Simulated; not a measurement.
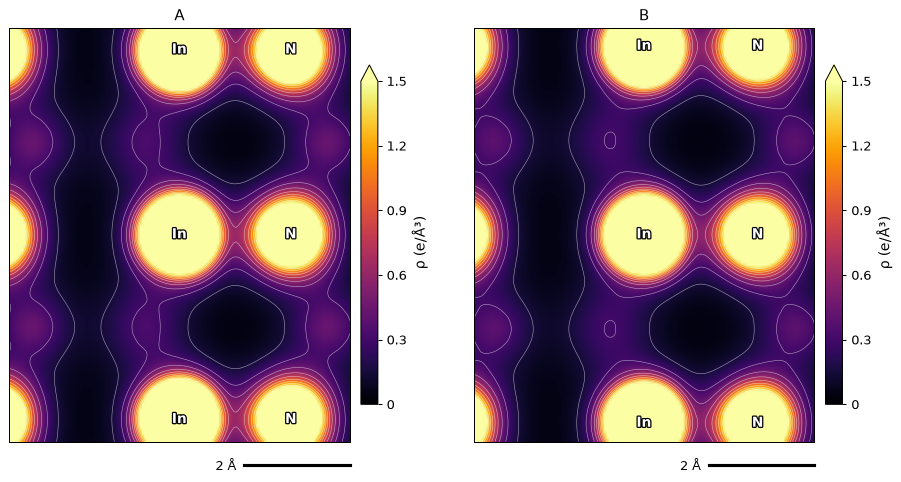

InN. The valence charge density (pseudo) of two cells that differ in size, on the (11̄0) plane of each (indices in the axes of the calculation cell), at one length scale and on one colour scale; one has 15.1 and the other 16.0 Å³ an atom.

Computed with an electronic-structure code Kohn-Sham DFT of a periodic cell, PBE, built-in PAW.

Question: Which panel shows the smaller cell, and what does the compression change?

Answer: Panel A is the smaller cell, by 6 % in volume. From the larger cell to the smaller, In–N goes from 2.16 to 2.12 Å, and the density at its midpoint from 0.57 to 0.62 e/Å³; the pressure goes from 0.5 to 9 GPa.

Two timed runs behind this (PBE single point; inputs of 4 atoms) took 3.7 s of wall time each, on one thread of Intel Xeon at 2.3 GHz. The hosts were shared, and the program was a development build.
